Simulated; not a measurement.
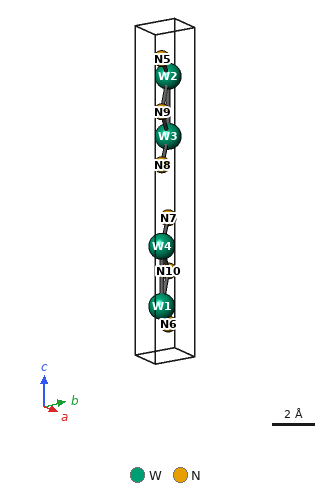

*The structure (ball-and-stick view of the cell of the calculation, set on other vectors, seen slightly off an axis; atoms are numbered from 1 in the order of the input). An atom can appear more than once, as a periodic image.*

Near neighbours in the periodic cell (some may lie outside the picture): W has 6 N at 2.00 to 2.21 Å and 7 W at 2.88 to 2.90 Å; N has 3 W at 2.00 Å; N has 6 W at 2.21 Å.

Single-point calculation, with input and output: W2N3

System: W2N3 (P6₃/mmc, 10 atoms in the cell).
Method: DFT PBEsol, scalar-relativistic, plane waves, PAW, no spin polarisation.

The structure derives from a Materials Project entry. Figures and captions count atoms from 1; the log counts them from 0 in places.

## Input file
```yaml
crystal:
  lattice:
    - [-1.4423307378, -2.4981901192, 0.0]
    - [1.4423307378, -2.4981901192, 0.0]
    - [0.0, 0.0, 15.8943955927]
  atoms:
    - { symbol: W, position: [0.3333333333, 0.3333333333, 0.1587098523] }
    - { symbol: W, position: [0.6666666667, 0.6666666667, 0.8412901477] }
    - { symbol: W, position: [0.6666666667, 0.6666666667, 0.6587098523] }
    - { symbol: W, position: [0.3333333333, 0.3333333333, 0.3412901477] }
    - { symbol: "N", position: [0.3333333333, 0.3333333333, 0.9111815229] }
    - { symbol: "N", position: [0.6666666667, 0.6666666667, 0.0888184771] }
    - { symbol: "N", position: [0.6666666667, 0.6666666667, 0.4111815229] }
    - { symbol: "N", position: [0.3333333333, 0.3333333333, 0.5888184771] }
    - { symbol: "N", position: [0.3333333333, 0.3333333333, 0.75] }
    - { symbol: "N", position: [0.6666666667, 0.6666666667, 0.25] }
basis:
  ecutwfc: 420
kpoints:
  mp_grid: { grid: [15, 15, 3] }
hamiltonian:
  xc: pbesol
scf:
  occupations: { method: gaussian, width: 0.15 }
output:
  forces: true
  stress: true
  eigenvalues: true
  write_density: true
  write_potential: true
  elf: true
  volumetric_format: npy
```

Launched with:
```bash
dft run input.yaml --threads 2 --pin off --max-ram 5120MiB --backend cpu --events-out ev --progress --plain --runs-dir out
```

## Output
```
Engine: dft, x86_64-unknown-linux-gnu
Pseudopotentials: kind: paw
Pseudopotential: W, paw, valence charge 14, recommended cutoff 420 eV (normal), W.paw
Pseudopotential: N, paw, valence charge 5, recommended cutoff 420 eV (normal), N.paw
Functional definition: PBEsol
  exchange = pbesol_x
  correlation = pbesol_c
Crystal: 10 atoms, lattice volume = 114.542 Å³
Basis set: ecut = 420 eV, 2237 PW (Γ), exchange–correlation on 40×40×216 points (8 copies of the dense FFT grid, shifted against one another)
Bands: 53, of which v1, the nominal top of the filled ones, is band 43 counted from 1 (42 counted from 0)
Symmetry: 24 space group operations
Space group: P63/mmc (ITA 194), of the structure as read, at distance tolerance 4.9e-5 Å
k-points: 54 of 675
Non-local potential: W, projectors of the file, l = 0: 3, l = 1: 2, l = 2: 2, l = 3: 1
Non-local potential: N, projectors of the file, l = 0: 2, l = 1: 2, l = 2: 1
PAW form: soft (Blöchl's): semilocal exchange-correlation on the pseudo side does not see the compensation charge
PAW frozen core: W, regenerated for the run's functional, and the local potential with it (the file was generated under x = pbe(κ = 0.804, μ = 0.2195149727645171), c = pbe(β = 0.06672455060314922))
PAW frozen core: N, regenerated for the run's functional, and the local potential with it (the file was generated under x = pbe(κ = 0.804, μ = 0.2195149727645171), c = pbe(β = 0.06672455060314922))
PAW one-centre angular grid: W, 590 points (default); XC on 64 Gauss nodes
PAW one-centre angular grid: N, 110 points (default); XC on 64 Gauss nodes
Initial density: superposition of atomic densities (neutral atoms: chi_scale 0, normalization atom), corrected by the library's trained network
Initial wavefunctions: pseudopotential atomic-orbital guess
Functional: x = pbesol(κ = 0.804, μ = 0.12345679012345678), c = pbesol(β = 0.046)
SCF iter   1: F=—  HF=-43299.671318 eV  |F-HF|=—  |Δ(HF+E_count)|=         —  Δρ=1.66e-2  dr2=2.92e-1  ethr=1.77e-3  ⟨swp⟩=7.1  Hψ=12389  notcnv=0
preconditioner: auto → LDOS  [metal: Δε(μ)=0.010 eV  Ē_g=9.378 eV  σ=0.150 eV  W_gap=0.04  n_scr=30 (ndim 8)  ℏωp=25.5 eV  f_vac=0.082  D(μ)=4.07/eV (n_scr^D=18)  β→1.0]
SCF iter   2: F=—  HF=-43299.661427 eV  |F-HF|=—  |Δ(HF+E_count)|=   9.89e-3  Δρ=1.44e-2  dr2=2.86e-1  ethr=3.40e-4  ⟨swp⟩=2.2  Hψ=5234  notcnv=0  defer=102
SCF iter   3: F=—  HF=-43299.607090 eV  |F-HF|=—  |Δ(HF+E_count)|=   5.43e-2  Δρ=2.56e-3  dr2=6.96e-3  ethr=3.32e-4  ⟨swp⟩=2.0  Hψ=4596  notcnv=0  defer=102
SCF iter   4: F=—  HF=-43299.606412 eV  |F-HF|=—  |Δ(HF+E_count)|=   6.78e-4  Δρ=4.71e-4  dr2=2.63e-4  ethr=8.10e-6  ⟨swp⟩=2.0  Hψ=4543  notcnv=0  defer=72
SCF iter   5: F=—  HF=-43299.606438 eV  |F-HF|=—  |Δ(HF+E_count)|=   2.60e-5  Δρ=1.17e-4  dr2=8.39e-6  ethr=3.06e-7  ⟨swp⟩=2.0  Hψ=4146  notcnv=0  defer=72
SCF iter   6: F=—  HF=-43299.606431 eV  |F-HF|=—  |Δ(HF+E_count)|=   6.83e-6  Δρ=3.02e-5  dr2=7.93e-7  ethr=9.76e-9  ⟨swp⟩=2.0  Hψ=4233  notcnv=0  defer=68
SCF iter   7: F=-43299.606432 eV  HF=-43299.606432 eV  |F-HF|=2.65e-8  |Δ(HF+E_count)|=   3.11e-7  Δρ=6.33e-6  dr2=4.28e-8  ethr=1.16e-10  ⟨swp⟩=20.3  Hψ=26031  notcnv=0
SCF 1 converged in 7 iterations: F = -43299.606432 eV  dr2 = 4.28e-8
  greatest PAW one-centre occupation: 1.000 electrons in one spin orbital (limit 2), on the W atom at site 3 (counted from 0), in its partial waves of l = 0
SCF converged after 7 iterations
Free energy (F): -43299.606432 eV
Harris-Foulkes:  -43299.606432 eV  (|F-HF|=2.65e-8)
Internal energy: -43299.561185 eV  (E = F + TS)
E sigma→0 (E₀):  -43299.583808 eV
Entropy (-TS):   -0.045246 eV (-4.525 meV/atom)
Fermi energy:    15.024841 eV
--- Per-component energies (eV) ---
  E_band       = -607.048794
  E_kinetic    = 2583.027036
  E_local      = -6517.157479  (includes V_loc(G=0)·N_el)
  E_nonlocal   = 283.554094
  E_hartree    = 2536.661036
  E_xc         = -1417.755167
  E_vxc        = -1409.899184  (∫ρ·V_xc dr)
  E_paw        = -34475.915733  (= ΣΔE_a)
  E_vpaw       = -619.896811  (= ΣTr[D̂ρ^β])
  E_aug_tail   = 0.000219  (compensation charges beyond the density's cutoff)
  E_ewald      = -6293.030953
  E_core_change = 1.055762  (= ΣΔE_core)
  E_smearing   = -0.045246  (= −TS)
  E_closure    = 0.000000  (closes the sum)
  Σ components = -43299.606432   (vs F -43299.606432, Δ=0.00e0)
--- Forces (eV/Å), atoms counted from 1 ---
  atom   1  W     -0.00000000    -0.00000000    -0.01012040
  atom   2  W      0.00000000     0.00000000     0.01012040
  atom   3  W      0.00000000     0.00000000    -0.01012040
  atom   4  W      0.00000000    -0.00000000     0.01012040
  atom   5  N      0.00000000     0.00000000    -0.00405573
  atom   6  N      0.00000000    -0.00000000     0.00405573
  atom   7  N      0.00000000    -0.00000000    -0.00405573
  atom   8  N      0.00000000     0.00000000     0.00405573
  atom   9  N     -0.00000000     0.00000000     0.00000000
  atom  10  N      0.00000000     0.00000000     0.00000000
  max |Σ_I F_I| component: 8.33e-17 eV/Å
--- Stress (GPa, compression-positive) ---
       -0.002477       0.000000       0.000000
        0.000000      -0.002477       0.000000
        0.000000       0.000000      -0.002679
  P = ⅓ Tr σ = -0.0025 GPa (-0.025 kbar)
--- Band table (eV; the first three rows and the last of 54) ---
  k-point 0: bands = ["-59.7980", "-59.7980", "-59.7820", "-59.7820", "-24.3666", "-24.3663", "-24.0420", "-24.0417", "-23.6904", "-23.6904", "-23.6904", "-23.6904", "-23.6635", "-23.6635", "-23.6635", "-23.6635", "-2.8021", "-2.7788", "-0.5626", "-0.4214", "0.7524", "0.9153", "7.0238", "7.4299", "8.6403", "9.2485", "9.8673", "9.8673", "9.8703", "9.8703", "10.6432", "10.6432", "10.6564", "10.6564", "11.4588", "11.4588", "11.4740", "11.4740", "12.3124", "12.9359", "15.4201", "15.4570", "15.4570", "15.4769", "15.4769", "16.4690", "17.0280", "17.8059", "17.9853", "17.9853", "17.9890", "17.9890", "18.3438"]
  k-point 1: bands = ["-59.7980", "-59.7980", "-59.7820", "-59.7820", "-24.3665", "-24.3664", "-24.0419", "-24.0417", "-23.6904", "-23.6904", "-23.6904", "-23.6904", "-23.6635", "-23.6635", "-23.6635", "-23.6635", "-2.7964", "-2.7847", "-0.5299", "-0.4596", "0.7960", "0.8771", "7.1065", "7.3036", "8.8108", "9.1080", "9.8681", "9.8681", "9.8695", "9.8695", "10.6464", "10.6464", "10.6531", "10.6531", "11.4626", "11.4626", "11.4702", "11.4702", "12.4608", "12.7687", "15.4620", "15.4620", "15.4719", "15.4719", "15.6382", "16.1146", "17.3205", "17.6615", "17.9863", "17.9863", "17.9881", "17.9881", "18.3790"]
  k-point 2: bands = ["-59.7951", "-59.7951", "-59.7792", "-59.7792", "-24.3583", "-24.3580", "-24.0357", "-24.0354", "-23.7334", "-23.7334", "-23.7047", "-23.7047", "-23.6997", "-23.6997", "-23.6726", "-23.6725", "-2.7130", "-2.6904", "-0.4896", "-0.3484", "0.7387", "0.8986", "7.0854", "7.4654", "8.7279", "9.3088", "9.6834", "9.7013", "9.9601", "9.9635", "10.4638", "10.4907", "10.7176", "10.7332", "11.3406", "11.3482", "11.3572", "11.3651", "12.2526", "12.8357", "15.4217", "15.4412", "15.4421", "15.4905", "15.5145", "16.3350", "17.1725", "17.8240", "17.8538", "17.8977", "18.1053", "18.1063", "18.7408"]
  k-point 53: bands = ["-59.7221", "-59.7221", "-59.7070", "-59.7070", "-24.3999", "-24.3999", "-24.3504", "-24.3504", "-24.2843", "-24.2842", "-24.2426", "-24.2426", "-24.1456", "-24.1456", "-23.8646", "-23.8646", "-0.7151", "-0.7151", "0.9273", "0.9273", "0.9404", "0.9404", "6.7622", "6.7704", "7.9542", "7.9542", "8.0854", "8.0854", "9.2388", "9.3029", "10.0974", "10.1575", "11.4618", "11.4618", "12.2709", "12.2709", "12.5278", "12.5278", "13.1954", "13.1958", "13.2422", "13.2422", "14.3544", "14.3729", "16.0716", "16.0716", "17.3099", "17.3099", "18.0239", "18.0239", "19.0045", "19.1016", "20.6390"]
```

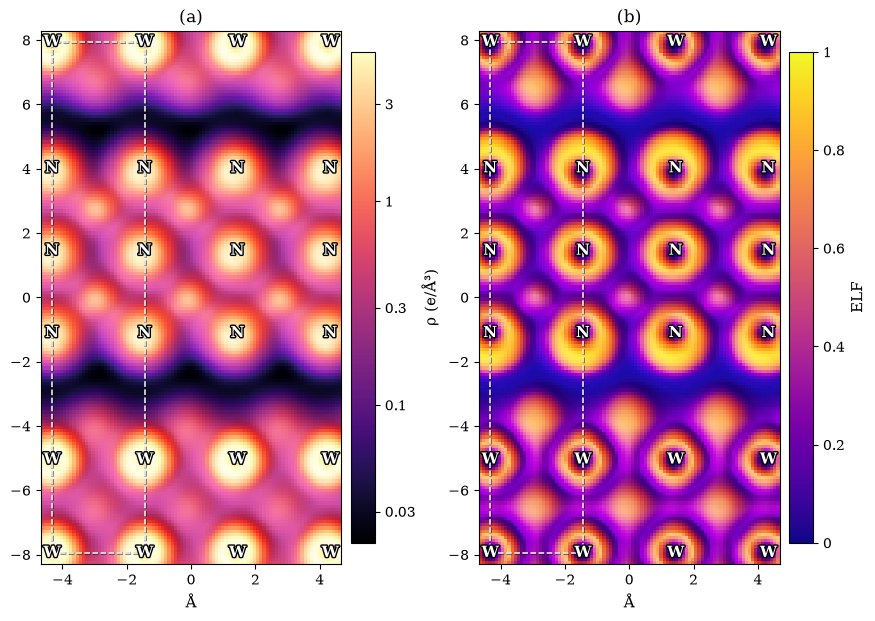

*(a) valence pseudo-density; (b) electron localisation function on the (100) plane of the conventional cell.*

The section cuts through W and N sites. W–W (2.88 Å): ρ at the midpoint is about 0.36 e/Å³; the ELF is about 0.30 at the midpoint; no localised pair between them. Away from the nuclei the density in this plane falls to 0.02 e/Å³ at its lowest. The strong features right at W lie inside the PAW spheres (semicore, d or f shells) and say nothing about bonding. The fields are those of the smooth PAW valence density.

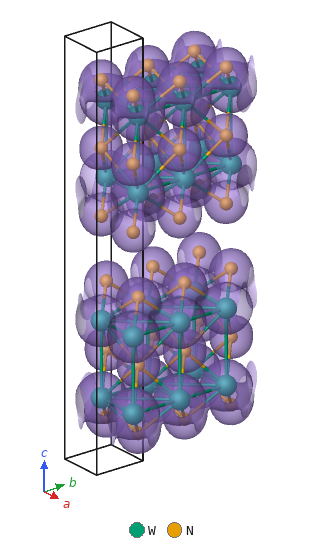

*Isosurface of the valence pseudo-density at 0.8 e/Å³ (purple), seen slightly off an axis. Sticks mark near contacts. The outline is the cell set on symmetry axes.*

At this value the density is joined into sheets; it holds about 70 % of the electrons treated as valence (semicore included). It is pinched off along the W–W (2.88 Å) and W–N (2.21 Å) contacts. On the grid the lowest density along these lines, outside the cores, is 0.97 e/Å³ (W–N, 2.00 Å), 0.36 e/Å³ (W–W, 2.88 Å) and 0.58 e/Å³ (W–N, 2.21 Å).

## Summary

| quantity | value |
| --- | --- |
| outcome | converged |
| space group (tolerance 0.01 Å) | P6₃/mmc (194) |
| electrons treated | 86 |
| free energy | −43299.6064 eV |
| Fermi energy | 15.025 eV |
| gap on the k-point mesh | none (metallic) |
| pressure | 0.00 GPa |
| largest force (length of the vector) | 0.010 eV/Å |
| hardware | 2 threads of Intel Xeon @ 2.80GHz (Skylake/Cascade Lake), 24 GiB of memory available, shared host |
| wall time | 9.6 s (CPU time 19 s) |
| peak memory | 0.6 GiB |

## Notes

Spin–orbit coupling is left out, which matters for W.
